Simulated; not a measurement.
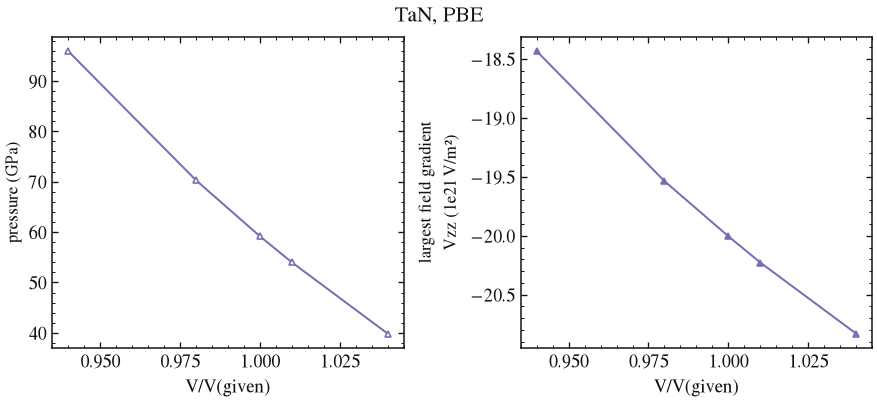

Method: periodic Kohn-Sham DFT of a crystal at fixed atoms, scaled to the stated factor times the given cell; pressure positive in compression. Level: PBE.

method all-electron PAW; relativity scalar; k mesh 9×9×5; occupations Fermi–Dirac; smearing width 0.01 eV; nucleus Gaussian.

Cell as given: a = 3.048 Å, b = 3.048 Å, c = 4.918 Å, α = 90.00°, β = 90.00°, γ = 120.00°; 4 atoms.

Pressure and largest field gradient Vzz against V/V(given) for TaN, space group P6_3/mmc (No. 194).

V(given) is 9.89 Å³/atom.

The pressure falls from 95.9 GPa at V/V(given) 0.94 to 39.8 GPa at 1.04. The largest field gradient Vzz falls from −18.434 1e21 V/m² at V/V(given) 0.94 to −20.831 1e21 V/m² at 1.04.

Keep in mind: cell far from its zero-pressure volume; field gradient without spin-orbit coupling on heavy atoms; no gap: field gradients move with the k mesh; no spin-orbit coupling on heavy atoms; the volumes run don't bracket the minimum of the energy, so any equilibrium value is extrapolated; the atomic fractions, and in a volume scan the shape, are frozen while scaling, which makes layered, chain and framework solids too stiff.

One of the inputs:
```
crystal:
  lattice:
    - [3.0480019786, 0.0, 0.0]
    - [-1.5240009893, 2.6396471442, 0.0]
    - [0.0, 0.0, 4.918]
  atoms:
    - { symbol: Ta, position: [0.0, 0.0, 0.0] }
    - { symbol: Ta, position: [0.0, 0.0, 0.5] }
    - { symbol: "N", position: [0.3333333333, 0.6666666667, 0.25] }
    - { symbol: "N", position: [0.6666666667, 0.3333333333, 0.75] }
kpoints:
  mp_grid: { grid: [9, 9, 5] }
  band_path:
    path:
      - [0.0, 0.0, 0.0]
      - [0.5, 0.0, 0.0]
      - [0.3333333333, 0.3333333333, 0.0]
      - [0.0, 0.0, 0.0]
      - [0.0, 0.0, 0.5]
      - [0.5, 0.0, 0.5]
      - [0.3333333333, 0.3333333333, 0.5]
      - [0.0, 0.0, 0.5]
      - [0.5, 0.0, 0.5]
    npoints: 8
scf:
  occupations: { method: fermi_dirac, width: 0.01 }
hamiltonian:
  xc: pbe
  pseudopotentials: { kind: all_electron, datasets: crystal }
output:
  forces: true
  stress: true
  eigenvalues: true
  efg: { contact_densities: true }
```

Command:
```bash
dft run input.yaml --threads 1 --pin off --max-ram 4096MiB --backend cpu --events-out ev --progress --plain --runs-dir out
```

Run times: 5 timed runs behind this (inputs of 4 atoms) took 20 to 36 s of wall time each (median 22 s), on one thread of Arm Neoverse V2 or Intel Xeon Platinum 8488C (Sapphire Rapids). The hosts were shared, and the program was a development build.
